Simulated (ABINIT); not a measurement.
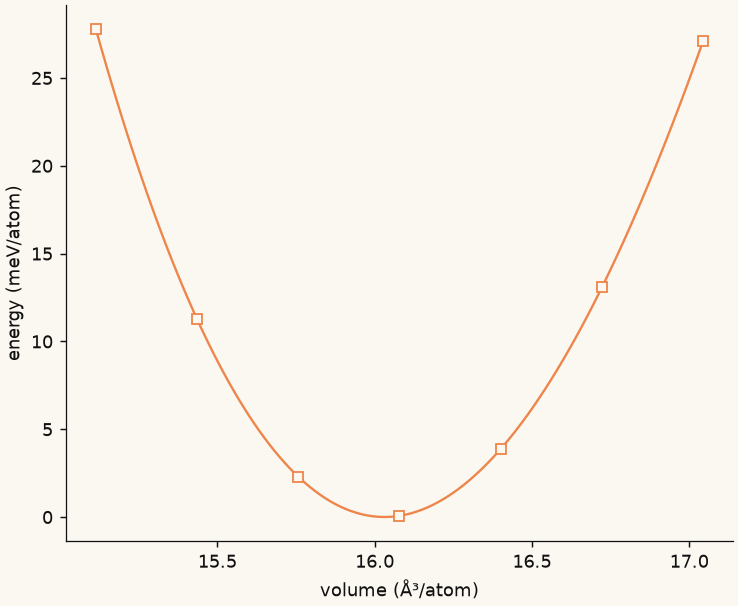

The picture above shows the energy against volume for TiPd, space group Pm-3m (No. 221).

Starting cell:
```cif
data_structure
_symmetry_space_group_name_H-M 'P 1'
_symmetry_Int_Tables_number 1
_cell_length_a 3.1800
_cell_length_b 3.1800
_cell_length_c 3.1800
_cell_angle_alpha 90.000
_cell_angle_beta 90.000
_cell_angle_gamma 90.000
_cell_volume 32.16
loop_
_atom_site_label
_atom_site_type_symbol
_atom_site_fract_x
_atom_site_fract_y
_atom_site_fract_z
_atom_site_occupancy
Pd1 Pd 0.00000 0.00000 0.00000 1
Ti1 Ti 0.50000 0.50000 0.50000 1
```

Method: plane-wave DFT, no spin polarisation; energies at scaled volumes of the given cell, shape and fractions fixed, counted from the fit's minimum, third-order Birch-Murnaghan fit (ABINIT 10.8.3). Level: PBE.

k mesh 8×8×8; occupations Fermi–Dirac; smearing width 0.05 eV; potentials unnamed-code NC PBE; wave cutoff 1143 eV.

This calculation gives: equilibrium volume 16.03 Å³/atom and bulk modulus 152 GPa.

Now Pd is replaced by Pt on all its sites, which gives TiPt in the same structure. What happens?

The equilibrium volume rises from 16.03 to 16.09 Å³/atom (+0.4 %) and the bulk modulus rises from 152 to 182 GPa (+20 %).

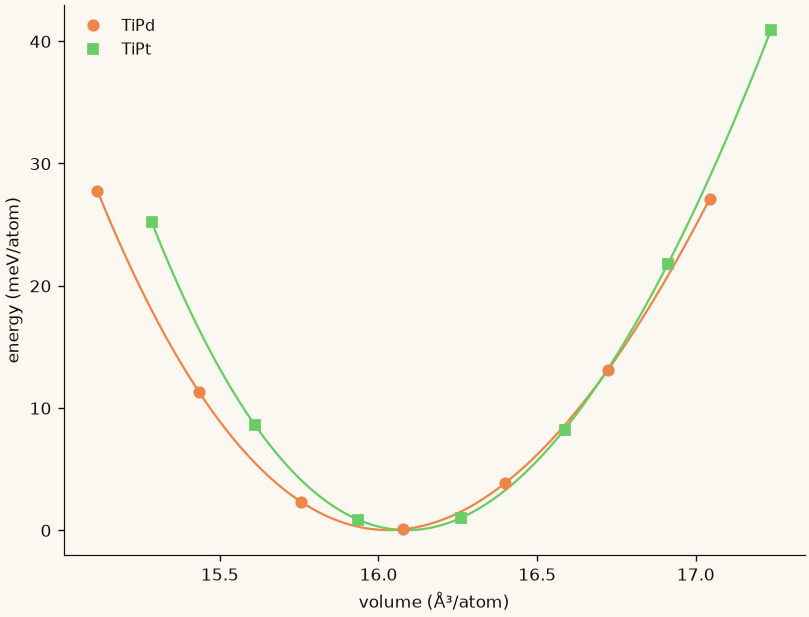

The two results together.

For TiPd, limits of the calculation: pressures at fixed basis lie under the slope of the energies.

For TiPt, limits of the calculation: pressures at fixed basis lie under the slope of the energies; spin-orbit coupling left out, heavy elements.

V0 and the bulk modulus come from third-order Birch–Murnaghan fits.

Of two timed runs behind this (PBE equation of state; inputs of 2 atoms), the shorter took 6.5 min of wall time and the longer 9.1 min, on one thread of Arm Neoverse V2 or Intel Xeon Platinum 8488C (Sapphire Rapids). Launch command: `abinit run.abi > log 2>&1`. The hosts were shared with other jobs, which can slow a run.
